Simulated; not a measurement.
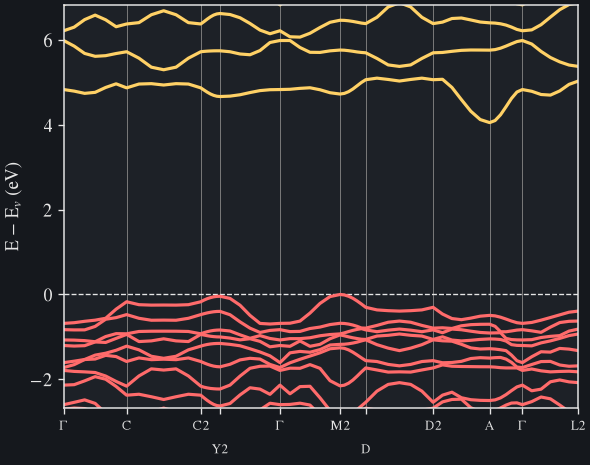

Band structure. Energies are counted from the top of the valence band. The path runs straight from each named point to the next. The path has few k points, so lines between them are rough.

Structure: BiB3O6, space group C2, 10 atoms in the cell.

DFT with PBE, PAW plane waves, no spin polarisation, 6×6×4 k mesh, 420 eV cutoff, Fermi-Dirac smearing of 0.037 eV.

Read off the fundamental gap and say whether it is direct.

Answer. The bands leave a gap. The gap along this path is 4.05 eV and indirect, from the valence-band top at M2 to the conduction-band bottom at A; the smallest direct gap is 4.55 eV, at A.

What are the direct gaps at C, L2 and D2?

Answer. The direct gaps are 5.05 eV at C, 5.43 eV at L2 and 5.37 eV at D2.

How much do the top valence band and the lowest conduction band disperse along the path?

Answer. The top valence band spans 0.7 eV and the lowest conduction band 1.0 eV.

How many bands meet at the valence-band top?

Answer. The top valence level at M2 is a single band, not degenerate (spin aside).

The atoms aren't at rest in this cell (largest force 1.0 eV/Å), so the relaxed material can differ. The cell is at 7 GPa in this functional. Spin-orbit coupling is left out, which matters for Bi.

Timing: the run behind this (10 atoms in its input) needed 2.1 min of wall time on one thread (processor not recorded). The program was a development build.
